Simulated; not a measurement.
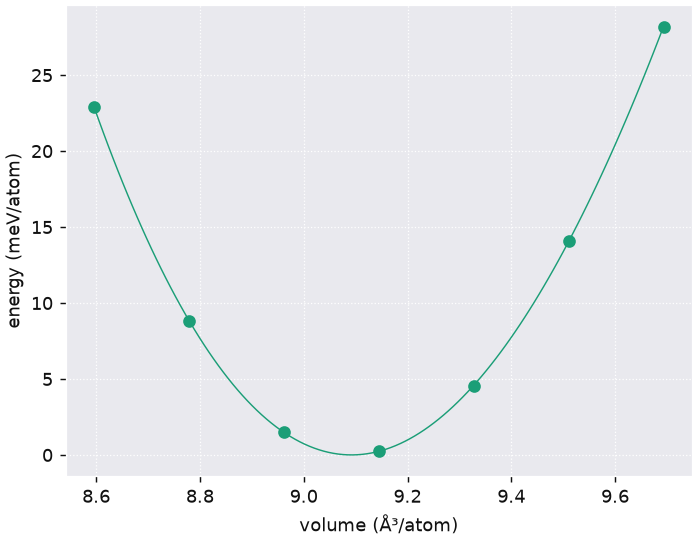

The figure shows the energy against volume for BN, space group R3m (No. 160).

Structure:
```
CELL_PARAMETERS angstrom
1.25112 0.72234 3.37293
-1.25112 0.72234 3.37293
0.00000 -1.44467 3.37293
ATOMIC_POSITIONS crystal
N 0.66724 0.66724 0.66724
B 0.00033 0.00033 0.00033
```

Computed with an electronic-structure code: plane-wave DFT, no spin polarisation; energies at scaled volumes of the given cell, shape and fractions fixed, counted from the fit's minimum, third-order Birch-Murnaghan fit. Level: PBE0.

k mesh 8×8×8; occupations Fermi–Dirac; smearing width 0.05 eV; potentials built-in PAW; wave cutoff 420 eV; density cutoff 1680 eV.

From this curve and the settings, what does the calculation give for the pressure at the same points?

The pressure falls from 15.45 GPa at volume 8.5960 Å³/atom to −14.30 GPa at 9.6933 Å³/atom, and changes sign near 9.09 Å³/atom.

| volume (Å³/atom) | pressure (GPa) |
| --- | --- |
| 8.5960 | 15.45 |
| 8.7789 | 9.30 |
| 8.9618 | 3.68 |
| 9.1447 | −1.44 |
| 9.3276 | −6.11 |
| 9.5104 | −10.39 |
| 9.6933 | −14.30 |

Note: shape and atomic fractions are frozen while scaling, which makes layered, chain and framework solids too stiff.

Cost: the PBE0 equation of state behind this (2 atoms in its input) needed 1.8 min (wall time) on 2 threads of AMD EPYC 7R13 (Zen 3). The host was shared with other jobs. The program was a development build.
